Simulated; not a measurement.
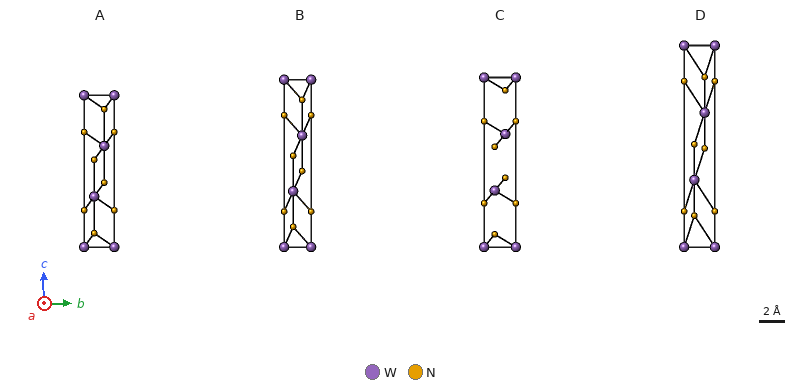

4 geometries from one relaxation of solid WN2 (set up in R-3m), in shuffled order. Style: ball-and-stick. Shown: the conventional cell (3 times the calculation's cell), along the a axis. Lengths and directions refer to the drawn axes.

The run lets cell and atoms move.

Method: Kohn-Sham DFT of a periodic cell, PBEsol with D3(BJ), built-in PAW. Set-up: plane-wave cutoff 420 eV; k-point mesh 11 × 11 × 11; occupations fermi-dirac; smearing width 0.05 eV; no spin polarisation; cell and atoms relaxed; force threshold 0.01 eV/Å; at most 40 steps.

Put them in the order of the run, from the start to the converged end.

Answer. D, B, A, C. They are steps 0, 4, 7, 15, at +8.040 eV per cell of the calculation, +5.288 eV per cell of the calculation, +0.640 eV per cell of the calculation relative to the last. The energy falls by 8.040 eV per cell of the calculation in 13 accepted moves (15 points after the start). Largest force component: 0.25 eV/Å at the start, 0.00029 eV/Å at the end. The pressure goes from −27.96 to 0.00 GPa. At 2 points the geometry stayed and the basis and grid were re-selected for the new cell (energy shift of 0.7 meV per cell of the calculation at most each time). The largest moves relative to the cell, 1.12 Å, are those of N atoms. W stays in place. The drawn cell changes as follows: a = b 2.890 → 2.983 Å (+3.2 %), c 16.400 → 13.794 Å (−15.9 %); the volume changes by −10.4 %. Among the contacts that change: N–N 1.703 → 3.056 Å, N–W 3.059 → 2.010 Å, N–W 2.903 → 3.561 Å, W–W 2.890 → 2.983 Å. The space group stays R-3m (No. 166). The run took 62 s on 2 threads of Arm Neoverse V1, with other jobs on the host, peak memory 0.39 GiB.
